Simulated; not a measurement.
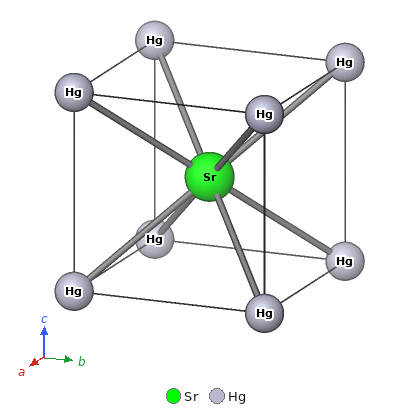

Structure drawing (ball-and-stick), viewed slightly off an axis. Thin lines show the conventional unit cell, with boundary atoms drawn in all their periodic places.

Count the atoms and give the formula.

Answer. SrHg. The cell holds 1 Sr, 1 Hg, counting shared atoms by their share.

State the lattice type.

Answer. Primitive cubic.

Determine the space group.

Answer. Pm-3m (No. 221), with Sr on 1b and Hg on 1a.

Identify the structure type.

Answer. Caesium chloride (CsCl, B2) type.

What lies around Sr?

Answer. Each Sr has eight Hg in a cubic arrangement.

Describe the bonded network.

Answer. The bonds build a three-dimensional framework.

The structure was taken from a structure as deposited in the Crystallography Open Database. The cell was then strained or its atoms displaced on purpose. It went into a calculation with the program.

The run behind this (2 atoms in its input) took 2.7 s on one thread (processor not recorded). Command: `dft run input.yaml --threads 1 --pin off --max-ram 2048MiB --backend cpu --events-out ev --progress --plain --runs-dir out`. The program was a development build.
